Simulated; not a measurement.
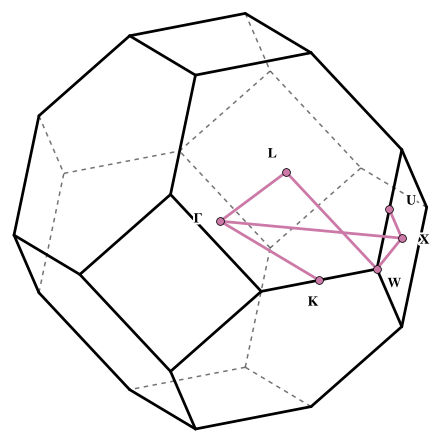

Crystal: ZnS, a calculation's input that goes back to an entry of the Crystallography Open Database (an earlier step may have relaxed or displaced it). The figure shows the first Brillouin zone with its special points and a band path. All values are computed from the atomic coordinates in the standard setting (tolerance 0.002 Å).

Labels and path follow the convention of Hinuma et al. (2017), as computed by seekpath.

> What lattice type do the shape and the labels point to?

A face-centred cubic lattice (cF; extended symbol cF2). The zone is a truncated octahedron in its combinatorial type: 14 faces (6 with 4 edges, 8 with 6 edges), 36 edges, 24 vertices.

> Write the standard path through the labelled points.

Γ–X–U | K–Γ–L–W–X

Cost: the calculation behind this (2 atoms in its input) took 25 s of wall time on one thread (processor not recorded). The program was a development build.
